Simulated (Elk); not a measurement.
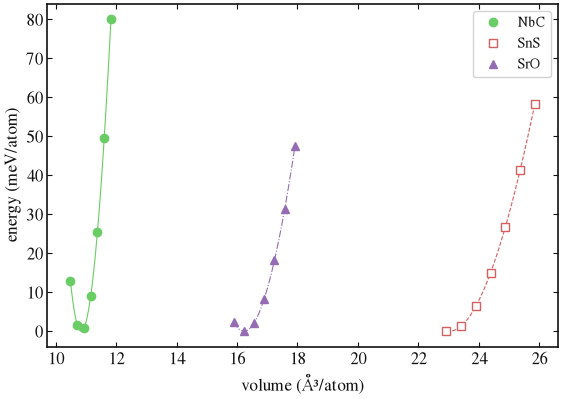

How it was computed, with Elk 11.2.3 (patched build): all-electron LAPW DFT, no spin polarisation; energies at scaled volumes of the given cell, shape and fractions fixed, counted from the fit's minimum, third-order Birch-Murnaghan fit. Level: LDA.

occupations Fermi–Dirac; smearing width 0.05 eV; potentials APW+lo converged.

Caption: Energy against volume, with one curve for each compound, for NbC, SnS and SrO (all in space group Fm-3m (No. 225)).

Settings that differ: NbC: k mesh 10×10×10; SnS: k mesh 8×8×8; SrO: k mesh 9×9×9.

The fitted equilibrium volumes, smallest first, are NbC 10.843, SrO 16.230, SnS 23.025 Å³/atom. The fitted bulk moduli, smallest first, are SnS 65.6, SrO 104.2, NbC 334.1 GPa.

Cost: 3 timed runs behind this (LDA equation of state; inputs of 2 atoms) took 92 s to 3.9 min of wall time each, on 4 threads of various AMD EPYC and Arm Neoverse processors. Launch command: `OMP_NUM_THREADS=4 elk`. The hosts were shared, so the times are rough.
